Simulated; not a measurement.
Geometry relaxation, with input and output: AlGaN₂ (charge +6) (part 2 of 2)

AlGaN₂ (P-4m2, 4 atoms in the cell, total charge +6); DFT, LDA, plane waves, PAW, PAW set soft_1, no spin polarisation; cutoff 520 eV, 8×8×6 k-mesh, Gaussian smearing of 0.05 eV. The structure derives from a Materials Project entry. Some settings of this run were made unusual or wrong on purpose.

Geometry of the input (Å; fractional positions):
```
3.1152  0.0000  0.0000
0.0000  3.1152  0.0000
0.0000  0.0000  4.3839
Al 0.5000  0.5000  0.5000
Ga 0.0000  0.0000  0.0000
N  0.5000  0.0000  0.7401
N  0.0000  0.5000  0.2599
```

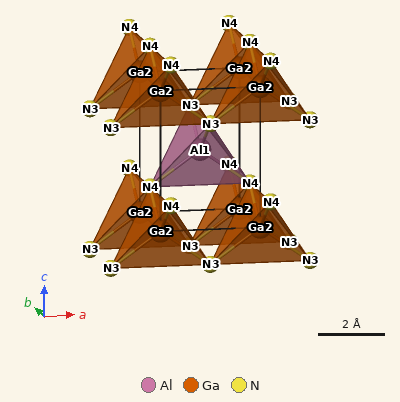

**Figure 1.** The geometry at step 2 of the log (polyhedral view of the cell of the calculation, seen slightly off an axis; polyhedra are completed across the faces of the cell; atoms are numbered from 1 in the order of the input).

### What the program printed, continued
```
SCF iter   1: F=—  HF=-5008.389668 eV  |F-HF|=—  |Δ(HF+E_count)|=         —  Δρ=9.06e-2  dr2=3.21e0  ethr=3.10e-3  ⟨swp⟩=5.2  Hψ=4241  notcnv=0
preconditioner: auto → LDOS  [metal: Δε(μ)=0.016 eV  Ē_g=11.013 eV  σ=0.050 eV  W_gap=0.17  n_scr=6 (ndim 8)  ℏωp=25.5 eV  f_vac=0.089  D(μ)=1.94/eV (n_scr^D=20)  β→1.0]
SCF iter   2: F=—  HF=-5007.541030 eV  |F-HF|=—  |Δ(HF+E_count)|=   8.49e-1  Δρ=7.72e-2  dr2=8.32e-1  ethr=3.10e-3  ⟨swp⟩=3.0  Hψ=2335  notcnv=0  defer=3
SCF iter   3: F=—  HF=-5007.358320 eV  |F-HF|=—  |Δ(HF+E_count)|=   1.83e-1  Δρ=1.21e-2  dr2=7.29e-2  ethr=3.10e-3  ⟨swp⟩=2.9  Hψ=1816  notcnv=0  defer=6
SCF iter   4: F=—  HF=-5007.357056 eV  |F-HF|=—  |Δ(HF+E_count)|=   1.26e-3  Δρ=1.22e-2  dr2=3.42e-2  ethr=3.65e-4  ⟨swp⟩=2.1  Hψ=1826  notcnv=0  defer=6
SCF iter   5: F=—  HF=-5007.337105 eV  |F-HF|=—  |Δ(HF+E_count)|=   2.00e-2  Δρ=3.31e-3  dr2=3.14e-3  ethr=1.71e-4  ⟨swp⟩=2.0  Hψ=1759  notcnv=0  defer=5
SCF iter   6: F=—  HF=-5007.336439 eV  |F-HF|=—  |Δ(HF+E_count)|=   6.66e-4  Δρ=6.39e-4  dr2=1.36e-4  ethr=1.57e-5  ⟨swp⟩=1.8  Hψ=1397  notcnv=0  defer=5
SCF iter   7: F=—  HF=-5007.336425 eV  |F-HF|=—  |Δ(HF+E_count)|=   1.35e-5  Δρ=2.34e-4  dr2=1.64e-5  ethr=5.00e-7  ⟨swp⟩=5.1  Hψ=4377  notcnv=0
SCF iter   8: F=-5007.336419 eV  HF=-5007.336422 eV  |F-HF|=2.52e-6  |Δ(HF+E_count)|=   3.53e-6  Δρ=9.26e-5  dr2=2.67e-6  ethr=8.20e-8  ⟨swp⟩=5.1  Hψ=3789  notcnv=0
SCF 3 converged in 8 iterations: F = -5007.336419 eV  dr2 = 2.67e-6
  greatest PAW one-centre occupation: 0.991 electrons in one spin orbital (limit 2), on the Ga atom at site 1 (counted from 0), in its partial waves of l = 2
relax step   3: F+E_penalty+E_count = -5007.33641925 eV  Δ(F+E_penalty+E_count) = -7.361e-1 eV  max|allowed force component| = 1.367e0 eV/Å  Δτ_max = 0.1950 Å  (8 SCF iters, dr2 threshold 1.00e-4 eV, accepted)
SCF iter   1: F=—  HF=-5008.463294 eV  |F-HF|=—  |Δ(HF+E_count)|=         —  Δρ=8.04e-2  dr2=2.43e0  ethr=3.10e-3  ⟨swp⟩=5.4  Hψ=4290  notcnv=0
preconditioner: auto → LDOS  [metal: Δε(μ)=0.019 eV  Ē_g=11.569 eV  σ=0.050 eV  W_gap=0.21  n_scr=6 (ndim 8)  ℏωp=25.5 eV  f_vac=0.163  D(μ)=2.24/eV (n_scr^D=20)  β→1.0]
SCF iter   2: F=—  HF=-5007.705623 eV  |F-HF|=—  |Δ(HF+E_count)|=   7.58e-1  Δρ=6.15e-2  dr2=5.20e-1  ethr=3.10e-3  ⟨swp⟩=3.5  Hψ=2187  notcnv=0
SCF iter   3: F=—  HF=-5007.601481 eV  |F-HF|=—  |Δ(HF+E_count)|=   1.04e-1  Δρ=9.31e-3  dr2=2.79e-2  ethr=2.60e-3  ⟨swp⟩=2.9  Hψ=1667  notcnv=0
SCF iter   4: F=—  HF=-5007.607405 eV  |F-HF|=—  |Δ(HF+E_count)|=   5.92e-3  Δρ=9.78e-3  dr2=2.54e-2  ethr=1.39e-4  ⟨swp⟩=2.0  Hψ=2000  notcnv=0
SCF iter   5: F=—  HF=-5007.595680 eV  |F-HF|=—  |Δ(HF+E_count)|=   1.17e-2  Δρ=2.56e-3  dr2=1.06e-3  ethr=1.27e-4  ⟨swp⟩=2.0  Hψ=1649  notcnv=0
SCF iter   6: F=—  HF=-5007.595465 eV  |F-HF|=—  |Δ(HF+E_count)|=   2.15e-4  Δρ=1.07e-3  dr2=3.30e-4  ethr=5.28e-6  ⟨swp⟩=2.2  Hψ=1739  notcnv=0
SCF iter   7: F=—  HF=-5007.595380 eV  |F-HF|=—  |Δ(HF+E_count)|=   8.48e-5  Δρ=3.60e-4  dr2=3.55e-5  ethr=5.00e-7  ⟨swp⟩=4.0  Hψ=4617  notcnv=0
SCF iter   8: F=-5007.595371 eV  HF=-5007.595371 eV  |F-HF|=8.82e-8  |Δ(HF+E_count)|=   9.54e-6  Δρ=2.44e-5  dr2=1.67e-7  ethr=1.78e-7  ⟨swp⟩=6.0  Hψ=4218  notcnv=0
SCF 4 converged in 8 iterations: F = -5007.595371 eV  dr2 = 1.67e-7
relax step   4: F+E_penalty+E_count = -5007.59537086 eV  Δ(F+E_penalty+E_count) = -2.590e-1 eV  max|allowed force component| = 3.648e-1 eV/Å  Δτ_max = 0.1950 Å  (8 SCF iters, dr2 threshold 1.00e-4 eV, accepted)
SCF iter   1: F=—  HF=-5007.624644 eV  |F-HF|=—  |Δ(HF+E_count)|=         —  Δρ=1.21e-2  dr2=4.81e-2  ethr=2.40e-3  ⟨swp⟩=3.0  Hψ=2311  notcnv=0
preconditioner: auto → LDOS  [metal: Δε(μ)=0.021 eV  Ē_g=10.826 eV  σ=0.050 eV  W_gap=0.23  n_scr=6 (ndim 8)  ℏωp=25.5 eV  f_vac=0.210  D(μ)=1.08/eV (n_scr^D=6)  β→1.0]
SCF iter   2: F=—  HF=-5007.612517 eV  |F-HF|=—  |Δ(HF+E_count)|=   1.21e-2  Δρ=1.04e-2  dr2=1.84e-2  ethr=2.40e-4  ⟨swp⟩=2.0  Hψ=1739  notcnv=0  defer=4
SCF iter   3: F=—  HF=-5007.608786 eV  |F-HF|=—  |Δ(HF+E_count)|=   3.73e-3  Δρ=3.05e-3  dr2=2.68e-3  ethr=9.20e-5  ⟨swp⟩=2.0  Hψ=1541  notcnv=0  defer=4
SCF iter   4: F=—  HF=-5007.607910 eV  |F-HF|=—  |Δ(HF+E_count)|=   8.76e-4  Δρ=7.06e-4  dr2=2.05e-4  ethr=1.34e-5  ⟨swp⟩=2.0  Hψ=1526  notcnv=0  defer=3
SCF iter   5: F=—  HF=-5007.607848 eV  |F-HF|=—  |Δ(HF+E_count)|=   6.17e-5  Δρ=2.14e-4  dr2=1.52e-5  ethr=1.02e-6  ⟨swp⟩=2.7  Hψ=1596  notcnv=0  defer=3
SCF iter   6: F=-5007.607845 eV  HF=-5007.607845 eV  |F-HF|=2.05e-8  |Δ(HF+E_count)|=   2.97e-6  Δρ=6.75e-5  dr2=5.93e-7  ethr=4.74e-8  ⟨swp⟩=6.1  Hψ=4196  notcnv=0
SCF 5 converged in 6 iterations: F = -5007.607845 eV  dr2 = 5.93e-7
relax step   5: F+E_penalty+E_count = -5007.60784546 eV  Δ(F+E_penalty+E_count) = -1.247e-2 eV  max|allowed force component| = 8.438e-2 eV/Å  Δτ_max = 0.0274 Å  (6 SCF iters, dr2 threshold 9.48e-6 eV, accepted)
SCF iter   1: F=—  HF=-5007.609826 eV  |F-HF|=—  |Δ(HF+E_count)|=         —  Δρ=3.27e-3  dr2=3.83e-3  ethr=2.17e-4  ⟨swp⟩=2.0  Hψ=2035  notcnv=0
preconditioner: auto → LDOS  [metal: Δε(μ)=0.031 eV  Ē_g=10.866 eV  σ=0.050 eV  W_gap=0.34  n_scr=6 (ndim 8)  ℏωp=25.5 eV  f_vac=0.200  D(μ)=1.29/eV (n_scr^D=6)  β→1.0]
SCF iter   2: F=—  HF=-5007.608697 eV  |F-HF|=—  |Δ(HF+E_count)|=   1.13e-3  Δρ=2.45e-3  dr2=9.16e-4  ethr=1.92e-5  ⟨swp⟩=2.0  Hψ=1658  notcnv=0
SCF iter   3: F=—  HF=-5007.608507 eV  |F-HF|=—  |Δ(HF+E_count)|=   1.91e-4  Δρ=5.92e-4  dr2=1.27e-4  ethr=4.58e-6  ⟨swp⟩=3.0  Hψ=1486  notcnv=0
SCF iter   4: F=—  HF=-5007.608482 eV  |F-HF|=—  |Δ(HF+E_count)|=   2.51e-5  Δρ=3.81e-4  dr2=3.59e-5  ethr=6.36e-7  ⟨swp⟩=2.4  Hψ=1459  notcnv=0
SCF iter   5: F=—  HF=-5007.608465 eV  |F-HF|=—  |Δ(HF+E_count)|=   1.69e-5  Δρ=1.13e-4  dr2=3.47e-6  ethr=1.79e-7  ⟨swp⟩=2.0  Hψ=1136  notcnv=0
SCF iter   6: F=-5007.608463 eV  HF=-5007.608463 eV  |F-HF|=2.68e-7  |Δ(HF+E_count)|=   1.42e-6  Δρ=2.79e-5  dr2=2.18e-7  ethr=2.23e-9  ⟨swp⟩=3.3  Hψ=3524  notcnv=0
SCF 6 converged in 6 iterations: F = -5007.608463 eV  dr2 = 2.18e-7
relax step   6: F+E_penalty+E_count = -5007.60846296 eV  Δ(F+E_penalty+E_count) = -6.175e-4 eV  max|allowed force component| = 1.288e-2 eV/Å  Δτ_max = 0.0082 Å  (6 SCF iters, dr2 threshold 4.45e-7 eV, accepted)
SCF iter   1: F=—  HF=-5007.608497 eV  |F-HF|=—  |Δ(HF+E_count)|=         —  Δρ=4.23e-4  dr2=6.14e-5  ethr=3.20e-6  ⟨swp⟩=1.0  Hψ=1800  notcnv=0
preconditioner: auto → LDOS  [metal: Δε(μ)=0.032 eV  Ē_g=10.896 eV  σ=0.050 eV  W_gap=0.34  n_scr=6 (ndim 8)  ℏωp=25.5 eV  f_vac=0.197  D(μ)=1.61/eV (n_scr^D=14)  β→1.0]
SCF iter   2: F=—  HF=-5007.608480 eV  |F-HF|=—  |Δ(HF+E_count)|=   1.74e-5  Δρ=3.14e-4  dr2=1.39e-5  ethr=3.07e-7  ⟨swp⟩=2.0  Hψ=1500  notcnv=0
SCF iter   3: F=—  HF=-5007.608476 eV  |F-HF|=—  |Δ(HF+E_count)|=   3.09e-6  Δρ=6.42e-5  dr2=1.63e-6  ethr=6.96e-8  ⟨swp⟩=2.9  Hψ=1487  notcnv=0
SCF iter   4: F=—  HF=-5007.608476 eV  |F-HF|=—  |Δ(HF+E_count)|=   1.84e-7  Δρ=5.42e-5  dr2=6.73e-7  ethr=8.14e-9  ⟨swp⟩=2.1  Hψ=1380  notcnv=0
SCF iter   5: F=-5007.608476 eV  HF=-5007.608476 eV  |F-HF|=5.79e-8  |Δ(HF+E_count)|=   3.43e-7  Δρ=1.29e-5  dr2=4.28e-8  ethr=5.00e-10  ⟨swp⟩=3.1  Hψ=3452  notcnv=0
SCF 7 converged in 5 iterations: F = -5007.608476 eV  dr2 = 4.28e-8
relax step   7: F+E_penalty+E_count = -5007.60847584 eV  Δ(F+E_penalty+E_count) = -1.288e-5 eV  max|allowed force component| = 9.373e-4 eV/Å  Δτ_max = 0.0011 Å  (5 SCF iters, accepted)
SCF converged after 5 iterations
Free energy (F): -5007.608476 eV
Harris-Foulkes:  -5007.608476 eV  (|F-HF|=5.79e-8)
Internal energy: -5007.606509 eV  (E = F + TS)
E sigma→0 (E₀):  -5007.607492 eV
Entropy (-TS):   -0.001967 eV (-0.492 meV/atom)
Fermi energy:    3.611572 eV
--- Per-component energies (eV) ---
  E_band       = -76.173814
  E_kinetic    = 299.588547
  E_local      = -2178.956736  (includes V_loc(G=0)·N_el)
  E_nonlocal   = -20.266156
  E_hartree    = 1205.569444
  E_xc         = -158.879687
  E_vxc        = -159.634267  (∫ρ·V_xc dr)
  E_paw        = -2576.819424  (= ΣΔE_a)
  E_vpaw       = -428.048976  (= ΣTr[D̂ρ^β])
  E_aug_tail   = -0.000047  (compensation charges beyond the density's cutoff)
  E_ewald      = -1579.786735
  E_core_change = 1.944286  (= ΣΔE_core)
  E_smearing   = -0.001967  (= −TS)
  E_closure    = 0.000000  (closes the sum)
  E_deformation_potential = 108.624139  (in the stress; not in F)
  Σ components = -5007.608476   (vs F -5007.608476, Δ=0.00e0)
--- Forces (eV/Å), atoms counted from 1 ---
  atom   1  Al    -0.00000000     0.00000000     0.00000000
  atom   2  Ga    -0.00000000     0.00000000     0.00000000
  atom   3  N     -0.00000000     0.00000000    -0.00093734
  atom   4  N      0.00000000     0.00000000     0.00093734
  max |Σ_I F_I| component: 1.91e-17 eV/Å
--- Stress (GPa, compression-positive) ---
      151.094077       0.000000       0.000000
        0.000000     151.094077       0.000000
        0.000000       0.000000     129.464698
  P = ⅓ Tr σ = 143.8843 GPa (1438.843 kbar)
--- Band table (eV; the first three rows and the last of 60) ---
  k-point 0: bands = ["-10.2065", "-9.0778", "-5.8711", "-5.8711", "-5.4807", "-5.2640", "-3.8782", "2.7148", "2.8407", "2.8407", "5.1758", "5.4915", "5.4915", "11.8300"]
  k-point 1: bands = ["-10.1783", "-9.0950", "-5.8718", "-5.8718", "-5.4806", "-5.2494", "-3.9526", "2.8576", "2.8605", "2.8605", "4.9803", "5.4649", "5.4649", "12.1627"]
  k-point 2: bands = ["-10.1180", "-9.1333", "-5.8733", "-5.8733", "-5.4806", "-5.2155", "-4.1031", "2.9014", "2.9014", "3.2297", "4.5120", "5.4106", "5.4106", "12.9697"]
  k-point 59: bands = ["-8.5409", "-8.5409", "-6.2948", "-5.8801", "-5.2255", "-4.3637", "-4.3637", "-0.7760", "2.8644", "3.4388", "3.4388", "3.8718", "4.0591", "16.2859"]
--- Relaxed structure (7 steps of the walk, 7 accepted, 0 SCFs on fresh bases) ---
  F+E_penalty+E_count = -5007.60847584 eV   max|allowed force component| = 9.373e-4 eV/Å
  atoms:
    - { symbol: Al, position: [0.5, 0.5, 0.49999999999999994] }
    - { symbol: Ga, position: [-1.3137468507578131e-34, 0.0, -1.5827989361309756e-18] }
    - { symbol: N, position: [0.5, 0.0, 0.8321160823060719] }
    - { symbol: N, position: [-1.7851501325003228e-33, 0.5, 0.1678839176939279] }
```

### Trajectory as extended XYZ (Å, eV, eV/Å), 7 frames, from step=1 to step=7
```
4
Lattice="3.1152 0.0000 0.0000 0.0000 3.1152 0.0000 0.0000 0.0000 4.3839" Properties=species:S:1:pos:R:3:forces:R:3 step=1 energy=-5006.38068
Al    1.5576    1.5576    2.1920    0.0000   0.0000   0.0000
Ga    0.0000    0.0000    0.0000    0.0000   0.0000   0.0000
N     1.5576    0.0000    3.2444    0.0000   0.0000   2.3703
N     0.0000    1.5576    1.1395    0.0000   0.0000  -2.3703
4
Lattice="3.1152 0.0000 0.0000 0.0000 3.1152 0.0000 0.0000 0.0000 4.3839" Properties=species:S:1:pos:R:3:forces:R:3 step=2 energy=-5006.60036
Al    1.5576    1.5576    2.1920    0.0000   0.0000   0.0000
Ga    0.0000    0.0000    0.0000    0.0000   0.0000   0.0000
N     1.5576    0.0000    3.2925    0.0000   0.0000   2.1978
N     0.0000    1.5576    1.0914    0.0000   0.0000  -2.1978
4
Lattice="3.1152 0.0000 0.0000 0.0000 3.1152 0.0000 0.0000 0.0000 4.3839" Properties=species:S:1:pos:R:3:forces:R:3 step=3 energy=-5007.33642
Al    1.5576    1.5576    2.1920    0.0000   0.0000   0.0000
Ga    0.0000    0.0000    0.0000    0.0000   0.0000   0.0000
N     1.5576    0.0000    3.4875    0.0000   0.0000   1.3665
N     0.0000    1.5576    0.8964    0.0000   0.0000  -1.3665
4
Lattice="3.1152 0.0000 0.0000 0.0000 3.1152 0.0000 0.0000 0.0000 4.3839" Properties=species:S:1:pos:R:3:forces:R:3 step=4 energy=-5007.59537
Al    1.5576    1.5576    2.1920    0.0000   0.0000   0.0000
Ga    0.0000    0.0000    0.0000    0.0000   0.0000   0.0000
N     1.5576    0.0000    3.6825    0.0000   0.0000  -0.3648
N     0.0000    1.5576    0.7014    0.0000   0.0000   0.3648
4
Lattice="3.1152 0.0000 0.0000 0.0000 3.1152 0.0000 0.0000 0.0000 4.3839" Properties=species:S:1:pos:R:3:forces:R:3 step=5 energy=-5007.60785
Al    1.5576    1.5576    2.1920    0.0000   0.0000   0.0000
Ga    0.0000    0.0000    0.0000    0.0000   0.0000   0.0000
N     1.5576    0.0000    3.6551    0.0000   0.0000  -0.0844
N     0.0000    1.5576    0.7288    0.0000   0.0000   0.0844
4
Lattice="3.1152 0.0000 0.0000 0.0000 3.1152 0.0000 0.0000 0.0000 4.3839" Properties=species:S:1:pos:R:3:forces:R:3 step=6 energy=-5007.60846
Al    1.5576    1.5576    2.1920    0.0000   0.0000   0.0000
Ga    0.0000    0.0000    0.0000    0.0000   0.0000   0.0000
N     1.5576    0.0000    3.6469    0.0000   0.0000   0.0129
N     0.0000    1.5576    0.7371    0.0000   0.0000  -0.0129
4
Lattice="3.1152 0.0000 0.0000 0.0000 3.1152 0.0000 0.0000 0.0000 4.3839" Properties=species:S:1:pos:R:3:forces:R:3 step=7 energy=-5007.60848
Al    1.5576    1.5576    2.1920    0.0000   0.0000   0.0000
Ga    0.0000    0.0000    0.0000    0.0000   0.0000   0.0000
N     1.5576    0.0000    3.6479    0.0000   0.0000  -0.0009
N     0.0000    1.5576    0.7360    0.0000   0.0000   0.0009
```

### What the run reported

- outcome: converged
- space group (tolerance 0.01 Å): P-4m2 (115)
- electrons treated: 20
- free energy: −5007.6085 eV
- Fermi energy: 3.612 eV
- gap on the k-point mesh: none (metallic)
- pressure: 143.88 GPa
- final volume: 42.54 Å³
- largest force (length of the vector) at the end: 0.001 eV/Å
- final cell: a = 3.115 Å, b = 3.115 Å, c = 4.384 Å, α = 90.00°, β = 90.00°, γ = 90.00°
- hardware: 1 thread of AMD EPYC (Zen 3), 32 GiB of memory available, shared host
- wall time: 32 s
- peak memory: 0.41 GiB

A setting was made wrong on purpose: a charge that the system can't hold (`total_charge`). So large a charge makes the cell unphysical, and its energy depends on the uniform background. The run converged all the same; its numbers are those of the faulty input and shouldn't be used. Warnings of the run: the PAW datasets were made with another functional; the SCF threshold is looser than advised for the printed stress.
